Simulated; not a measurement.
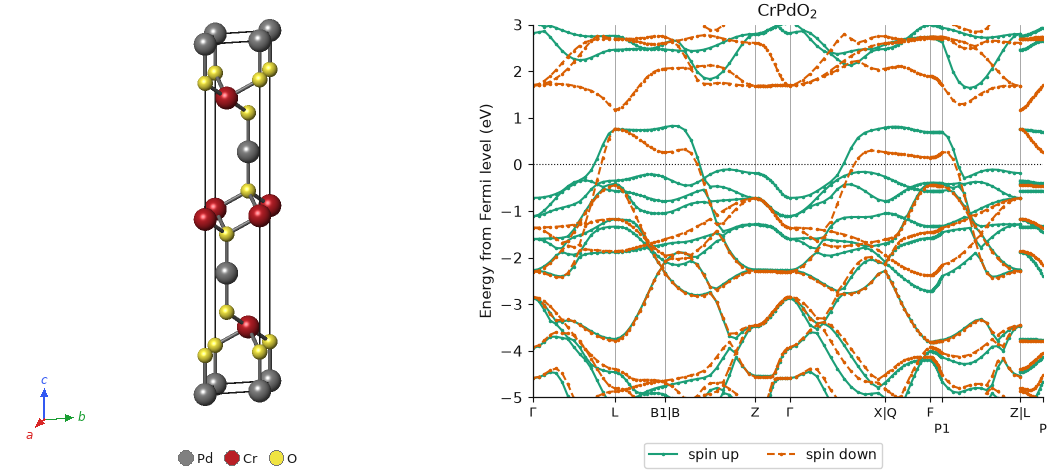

Band structure, beside the structure. Energies are counted from the Fermi level.

System: CrPdO$_{2}$, space group R-3m, 4 atoms in the primitive cell; a = 2.944 Å, c = 18.058 Å (hexagonal axes).

Computed with an electronic-structure code: PBE, built-in PAW, collinear spin, ferromagnetic start, no spin-orbit coupling, 10×10×10 k mesh, 420 eV cutoff, Fermi-Dirac smearing of 0.05 eV.

Q: Does this material conduct, going by its bands?

A: A metal: 1 spin-up and 1 spin-down bands cross the Fermi level along this path.

Q: On which lines of the path do bands cross the Fermi level?

A: Bands cross the Fermi level on Γ–L, B–Z, Γ–X and P1–Z, and not on L–B1, Z–Γ, Q–F, F–P1 and L–P.

The run ends ferromagnetic, with 2.81 μB a cell. A cell with one magnetic atom can't hold antiferromagnetic order, which such compounds often take. Semilocal functionals often make such compounds metallic where correlation or magnetic order opens a gap, which also shifts bond lengths. The cell is at 4 GPa in this functional. The cell is a database's computed one. In reduced coordinates of the cell that was run, L is (0.5, 0, 0), B1 is (0.5, 0.18, −0.18), B is (0.82, 0.5, 0.18), Z is (0.5, 0.5, 0.5), X is (0.34, 0, −0.34), Q is (0.66, 0.34, 0), F is (0.5, 0.5, 0), P1 is (0.66, 0.66, 0.18) and P is (0.82, 0.34, 0.34).

Cost: the PBE band structure behind this (4 atoms in its input) needed 15 s of wall time on 2 threads of Arm Neoverse V2, with a peak memory of 0.51 GiB. Command: `dft run input.yaml --threads 2 --pin off --max-ram 5632MiB --backend cpu --events-out ev --progress --plain --runs-dir out`. The host was shared, and the program was a development build.
